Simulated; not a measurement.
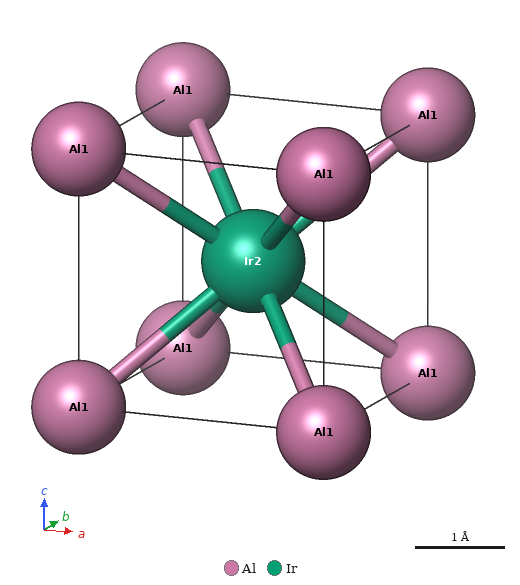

This is solid AlIr (set up in Pm-3m) in its unrelaxed database cell. A ball-and-stick model of the cell of the calculation, seen slightly off an axis.

The calculation used an electronic-structure code, DFT PBE, scalar-relativistic, plane waves, PAW. (plane-wave cutoff 420 eV; k-point mesh 14 × 14 × 14; occupations gaussian; smearing width 0.1 eV; no spin polarisation)

The variant: All lengths are scaled by +3.9 % (volume +12.0 %), the atoms keeping their fractional coordinates. No relaxation follows.

### What does the calculation give for the changed structure?

Energy change: +73.4 meV per atom. The pressure goes from 5.1 to −17.1 GPa. All forces vanish by symmetry. Among the bonded contacts that change: Al–Ir 2.593 → 2.693 Å. The space group stays Pm-3m (No. 221).

The changed structure in the same view:

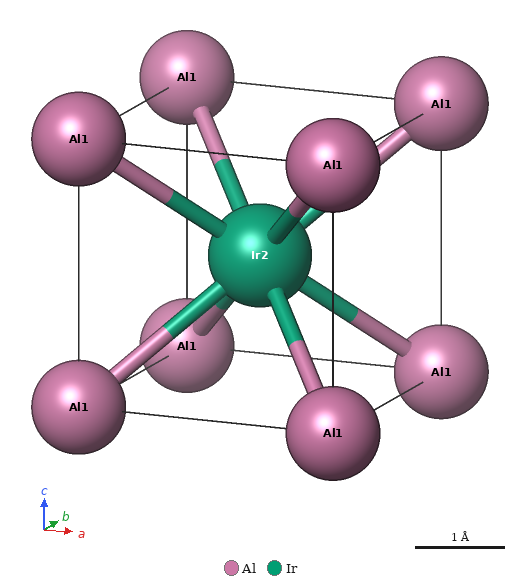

Run times: of two timed runs behind this (PBE single point; inputs of 2 atoms), the shorter needed 3.7 s of wall time and the longer 4.2 s, on one thread (processor not recorded). The program was a development build.
